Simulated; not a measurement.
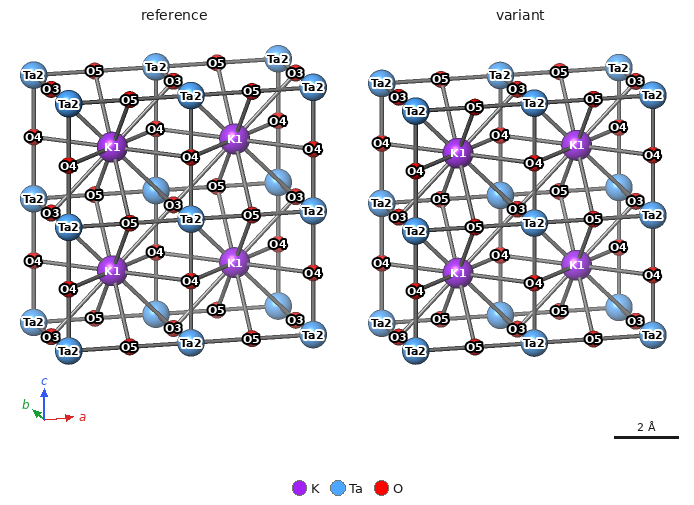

Left: solid KTaO₃ (set up in Pm-3m). Right: the same structure after one change, at the same scale. The picture is a ball-and-stick view of the cell of the calculation, repeated 2 × 1 × 2 with one cell outlined, seen slightly off an axis.

All numbers below come from DFT PBEsol, scalar-relativistic, plane waves, PAW. Set-up: plane-wave cutoff 420 eV; k-point mesh 8 × 8 × 8; occupations gaussian; smearing width 0.02 eV; no spin polarisation.

Which change leads from the left to the right?

Answer. Equal strain along all axes, −3.0 %, is applied. Symmetry leaves the atoms no freedom, so this is a single point.

How do the computed properties respond?

Answer. It costs 71.7 meV per atom. The pressure goes from 0.0 to 22.6 GPa. All forces vanish by symmetry. The gap on the k-mesh goes from 2.14 to 2.32 eV. Near-neighbour distances before and after: K–O 2.818 → 2.734 Å, O–Ta 1.993 → 1.933 Å. The space group stays Pm-3m (No. 221).

Timing: two of the runs behind this (PBEsol single point; inputs of 5 atoms) took 4 s of wall time each, on one thread of Arm Neoverse V1. The hosts were shared, and the program was a development build.
